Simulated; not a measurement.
# B32CN31 (cell with a defect): what the fields show

B32CN31 (cell with a defect), 64 atoms, a = 8.68 Å, b = 9.37 Å, c = 9.37 Å, α = 64.72°, β = 62.39°, γ = 62.39°.

Spin-polarised.

Theory: DFT PBE+D3(BJ), scalar-relativistic, plane waves, PAW.

The density is the valence pseudo-density of a PAW calculation; it isn't the true density close to the nuclei.

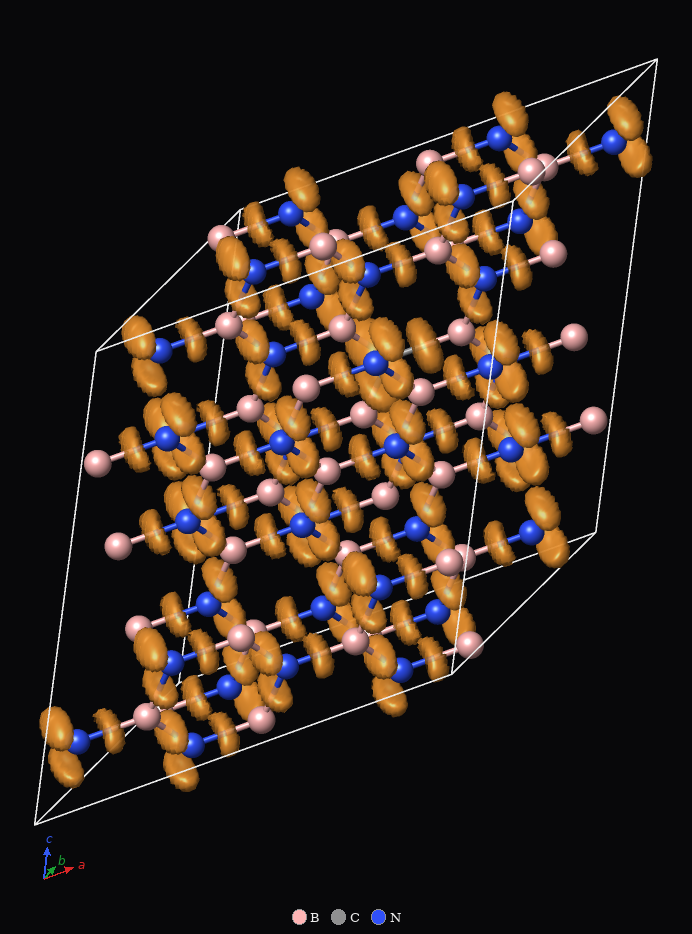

Figure 1. Isosurface of the ELF at 0.85 (orange), seen slightly off an axis. Core shells and regions of very low density are left out. Sticks mark near contacts.

### Describe the localisation domains.

The surface consists of three regions between bonded B–C atoms (shared pairs) and 93 regions between bonded B–N atoms (shared pairs), counted in one cell of 64 atoms. Any copies at cell faces, edges or corners count once. Along the contacts the grid gives the following. B–N (1.44 Å): the ELF peaks at about 0.95 between the atoms (a shared but strongly polarised pair). B–C (1.50 Å): the ELF peaks at about 0.95 between the atoms (a covalent bond).

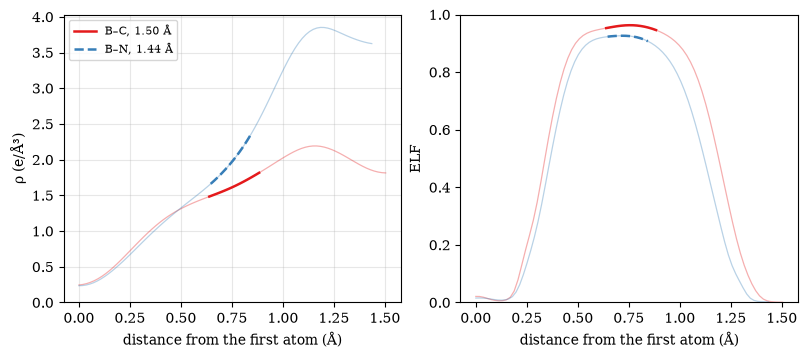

Figure 2. Valence charge density (pseudo) and electron localisation function along straight lines between neighbouring atoms. Thin, pale parts lie inside the atomic spheres.

### What can be read from the curves?

B–C (1.50 Å): the density is about 1.6 e/Å³ at the midpoint; the ELF peaks at about 0.95 between the atoms: a covalent bond.
B–N (1.44 Å): ρ is about 1.9 e/Å³ halfway; the ELF peaks at about 0.95 between the atoms: a shared but strongly polarised pair.

### Does the calculation make it a metal, or give it a gap?

It is gapped, with a Kohn–Sham gap of 0.60 eV on the k-point mesh (the band edges may lie off the mesh, which would make the gap smaller).

Timing: the PBE+D3(BJ) relaxation behind this (64 atoms in its input) needed 7 min on 4 threads of Intel Xeon at 2.5 GHz (Skylake/Cascade Lake), with a peak memory of 3.3 GiB. Command: `dft run input.yaml --threads 4 --pin off --max-ram 10240MiB --backend cpu --events-out ev --progress --plain --runs-dir out`. The host was shared, so the time is rough. The program was a development build.
